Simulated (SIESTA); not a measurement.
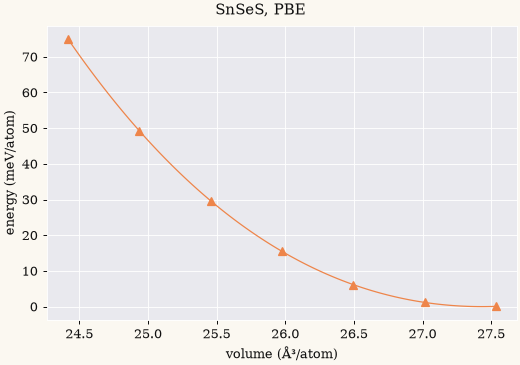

The picture above shows the energy against volume for SnSeS, space group P3m1 (No. 156).

Structure:
```yaml
crystal:
  lattice:
    - [3.76020, 0.00000, 0.00000]
    - [-1.88010, 3.25643, 0.00000]
    - [0.00000, 0.00000, 6.36403]
  atoms:
    - { symbol: Sn, position: [0.33333, 0.66667, 0.00765] }
    - { symbol: Se, position: [0.00000, 0.00000, 0.75771] }
    - { symbol: S, position: [0.66667, 0.33333, 0.23464] }
```

Computed with SIESTA 5.4.2: DFT in numerical atomic orbitals with pseudopotentials, no spin polarisation; energies at scaled volumes of the given cell, shape and fractions fixed, counted from the fit's minimum, third-order Birch-Murnaghan fit. Level: PBE.

- k mesh: 8×8×4
- occupations: Fermi–Dirac
- smearing width: 0.05 eV
- potentials: PseudoDojo 0.4 standard, converted to PSML, two zetas on semicore shells
- program settings: basis DZP, mesh cutoff 500 Ry

This calculation gives: equilibrium volume 27.43 Å³/atom and bulk modulus 57.6 GPa.

Now Sn is replaced by Pt on all its sites, which gives PtSeS in the same structure. Predict the effect.

The equilibrium volume falls from 27.43 to 21.68 Å³/atom (−21 %) and the bulk modulus rises from 57.6 to 111.1 GPa (+93 %).

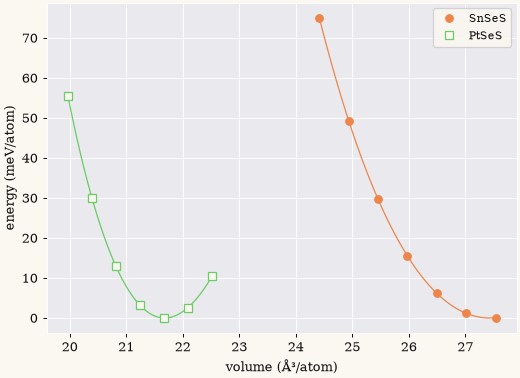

The two results together.

For SnSeS, limits of the calculation: the fit and the printed pressures may not fully agree, or the minimum may lie near the end of the range; mulliken charges of long orbitals; the atomic fractions, and in a volume scan the shape, are frozen while scaling, which makes layered, chain and framework solids too stiff.

For PtSeS, limits of the calculation: mulliken charges of long orbitals; short basis over semicore shells; spin-orbit coupling left out, heavy elements; the atomic fractions, and in a volume scan the shape, are frozen while scaling, which makes layered, chain and framework solids too stiff.

V0 and the bulk modulus come from third-order Birch–Murnaghan fits.

Wall time of the runs with 3 atoms in the input: PBE single point (7 runs), 35 to 41 s each; PBE equation of state (2 runs), 4.4 to 15 min each. They ran on one thread of various AMD EPYC, Arm Neoverse and Intel Xeon processors. Each time covers all that its run computed. The hosts were shared with other jobs, which can slow a run.
